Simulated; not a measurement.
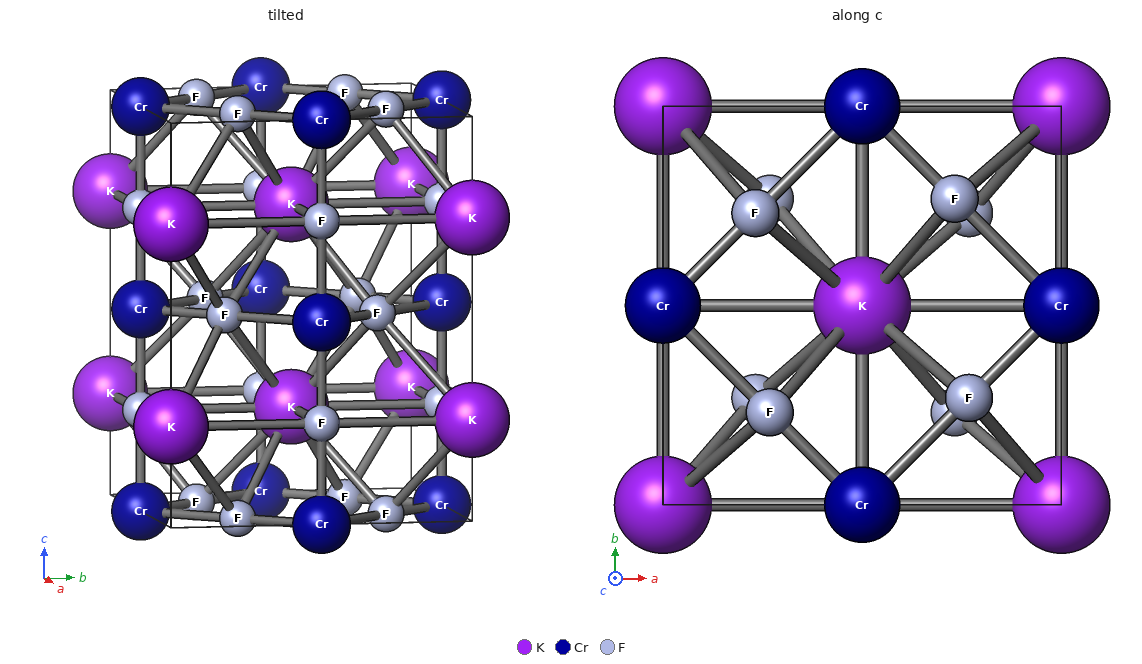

Ball-and-stick drawing of the structure, looking slightly off an axis and along the c axis. The lines enclose the conventional unit cell; boundary atoms appear with their images.

Size of the cell: a = 6.05 Å, b = 6.05 Å, c = 8.02 Å, α = 90.00°, β = 90.00°, γ = 90.00°.

Formula?

Answer. KCrF$_{3}$. The cell holds 4 K, 4 Cr, 12 F, counting shared atoms by their share.

What are the crystal system and the lattice centring?

Answer. Body-centred tetragonal.

Identify the space group.

Answer. I4/mcm (No. 140), with K on 4a, Cr on 4d, F on 4b and F on 8h.

What is K bonded to?

Answer. Each K has twelve F at about 2.9 to 3.0 Å.

Describe the connectivity.

Answer. The bonds build a three-dimensional framework.

Its origin is a structure as deposited in the Crystallography Open Database. Earlier steps of the study may have refined or changed the cell and positions. It went into a calculation with the program.

Cost: the PBE single point behind this (10 atoms in its input) took 2.2 min of wall time on 2 threads of Intel Xeon at 2.5 GHz (Skylake/Cascade Lake), with a peak memory of 0.93 GiB. The host was shared, and the program was a development build.
